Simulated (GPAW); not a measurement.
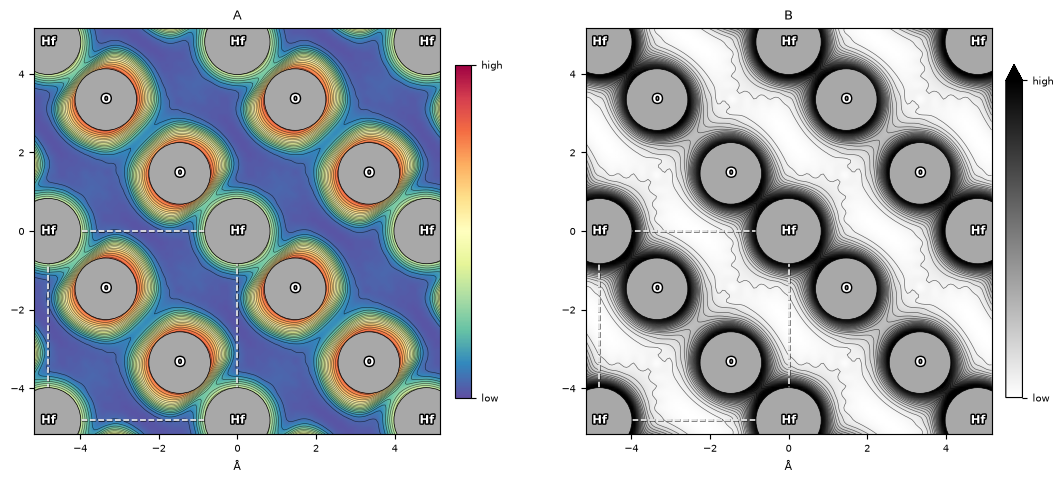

HfO2: 2 fields on the (001) plane of the conventional cell, with unlabelled colour scales. Grey discs cover the atomic cores.

Space group P4₂/mnm; a cell that goes back to a database of computed crystals (as listed there, or changed since), not necessarily the ambient phase; computed pressure about 9 GPa in this cell.

Computed with Kohn-Sham DFT of a periodic cell, PBE, GPAW PAW data sets (gpaw-data 1.2.1) (GPAW).

```cif
data_structure
_symmetry_space_group_name_H-M 'P 1'
_symmetry_Int_Tables_number 1
_cell_length_a 4.8135
_cell_length_b 4.8135
_cell_length_c 3.2054
_cell_angle_alpha 90.000
_cell_angle_beta 90.000
_cell_angle_gamma 90.000
_cell_volume 74.27
loop_
_atom_site_label
_atom_site_type_symbol
_atom_site_fract_x
_atom_site_fract_y
_atom_site_fract_z
_atom_site_occupancy
Hf1 Hf 0.50000 0.50000 0.50000 1
Hf2 Hf 0.00000 0.00000 0.00000 1
O1 O 0.80504 0.19496 0.50000 1
O2 O 0.69496 0.69496 0.00000 1
O3 O 0.30504 0.30504 0.00000 1
O4 O 0.19496 0.80504 0.50000 1
```

Question: Match the panels to the quantities (electron localisation function and valence pseudo-density).

Answer: Panel A: electron localisation function. Panel B: valence pseudo-density. From the grid: Hf–O (2.08 Å): ρ at the midpoint is about 0.67 e/Å³; the ELF peaks at about 0.85 in the valence shell of O, 0.6 Å from its nucleus, and drops to about 0.25 between the two atoms; no localised pair shows between them.

Timing: a run of the PBE single point behind this (6 atoms in its input) took 2.6 min on one thread of AMD EPYC 7R43 (Zen 3). The host was shared, so the time is rough.
